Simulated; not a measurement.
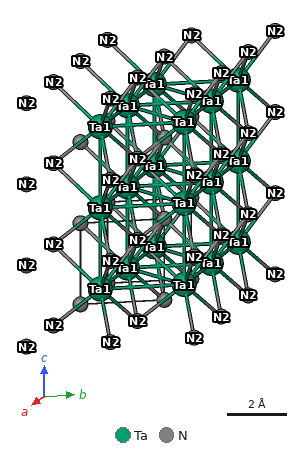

Solid TaN (set up in P-6m2), before the relaxation. Style: ball-and-stick. Shown: the cell of the calculation, repeated 3 × 2 × 3 with one cell outlined, slightly off an axis.

The calculation used an electronic-structure code, DFT PBE, scalar-relativistic, plane waves, PAW.

The input:
```yaml
crystal:
  lattice:
    - [2.938, 0.0, 0.0]
    - [-1.469, 2.5443826363, 0.0]
    - [0.0, 0.0, 2.883]
  atoms:
    - { symbol: Ta, position: [0.3333333333, 0.6666666667, 0.5] }
    - { symbol: "N", position: [0.0, 0.0, 0.0] }
basis:
  ecutwfc: 420
kpoints:
  mp_grid: { grid: [18, 18, 14] }
hamiltonian:
  xc: pbe
scf:
  occupations: { method: gaussian, width: 0.1 }
output:
  forces: true
  stress: true
  eigenvalues: true
relax:
  adjacent_minimum: "off"
  f_tol: 0.01
  max_steps: 80
  cell: { stress_tol: 0.05 }
```

Run as
```bash
dft run input.yaml --threads 4 --pin off --max-ram 9216MiB --backend cpu --events-out ev --progress --plain --runs-dir out
```

Predict the outcome.

After 5 accepted moves (7 points after the start) the energy has fallen by 2.1 meV per atom. All forces vanish by symmetry, so only the cell relaxes. Pressure: 4.69 GPa at the start and 0.00 GPa at the end. At 2 points the geometry stayed and the basis and grid were re-selected for the new cell (energy shift of 0.4 meV per atom at most each time). No atom moves by more than 0.005 Å relative to the cell. The drawn cell changes as follows: a = b 2.938 → 2.950 Å (+0.4 %), c 2.883 → 2.898 Å (+0.5 %); the volume changes by +1.3 %. Near-neighbour distances that change, for instance: Ta1–Ta1 2.883 → 2.898 Å, Ta1–Ta1 (another image) 2.938 → 2.950 Å, Ta1–N2 2.226 → 2.236 Å. The space group stays P-6m2 (No. 187).

History of the run:

```csv
step,"E − E(0), meV/atom","pressure, GPa","volume, Å³/atom",note
0,0.00,4.69,10.776,
1,-0.77,-2.41,10.999,
2,-1.55,-0.15,10.921,
3,-1.69,0.06,10.917,
4,-1.69,0.00,10.919,
5,-2.12,0.06,10.919,"same geometry, new basis"
6,-2.12,0.00,10.921,
7,-2.12,0.00,10.921,"same geometry, new basis"
```
